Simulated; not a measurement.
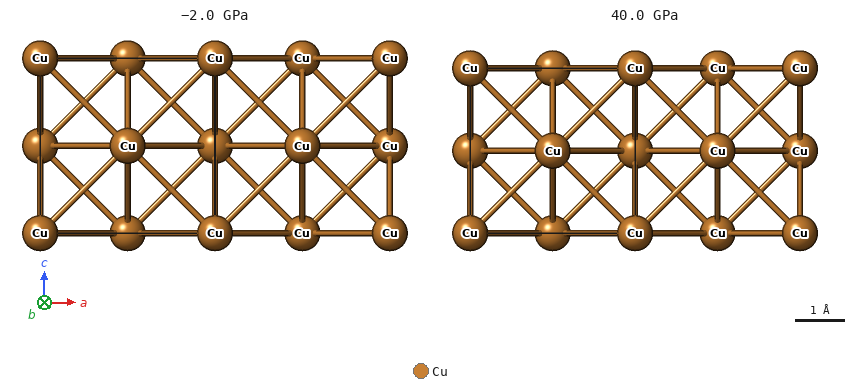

Crystalline Cu (set up in Fm-3m), relaxed (cell and atoms) at several target pressures. The picture shows the first and the last member. Style: ball-and-stick. Shown: the conventional cell (4 times the calculation's cell), repeated 2 × 1 × 1 with one cell outlined, along the b axis. Lengths and directions refer to the drawn axes.

Computed with an electronic-structure code: DFT r2SCAN, scalar-relativistic, plane waves, PAW. (plane-wave cutoff 500 eV; k-point mesh 20 × 20 × 20 at −2.0 to 20.0, 22 × 22 × 22 at 40.0 GPa; occupations gaussian; smearing width 0.1 eV; no spin polarisation; cell and atoms relaxed; force threshold 0.008 eV/Å)

```
pressure (GPa)  volume (Å³/atom)  a (Å)
          −2.0            11.585  3.592
           0.0            11.439  3.577
           2.0            11.302  3.562
           5.0                 ?      ?
          10.0            10.842  3.513
          20.0            10.389  3.464
          40.0             9.721  3.388
```

Question: Fill in the missing row.

Answer: Murnaghan's form V = V₀(1 + B′P/B₀)^(−1/B′), with V₀ = 11.439 Å³ from the row at zero pressure, fits the other rows with B₀ = 164 GPa and B′ = 4.67 (largest miss 0.003 Å³). At 5.0 GPa it gives 11.439 × (1 + 4.67 × 5.0/164)^(−1/4.67) = 11.118 Å³ per atom. The calculation gives 11.113 Å³/atom (a = 3.542 Å). The estimate is 0.005 Å³/atom too high. From the first member to the last: Cu–Cu 2.540 → 2.396 Å.

The whole series:

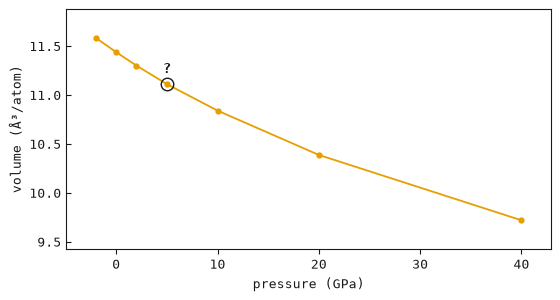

Each member starts from this one structure; whether another phase lies lower wasn't checked.

Timing: 7 of the runs behind this took 12 to 23 s of wall time each (median 17 s), on one thread of Arm Neoverse V1 or Intel Xeon Platinum 8375C (Ice Lake). For example: r2SCAN cell relaxation, 23 s. Launch command: `dft run input.yaml --threads 1 --pin off --max-ram 2560MiB --backend cpu --events-out ev --progress --plain --runs-dir out`. The hosts were shared with other jobs. The program was a development build.
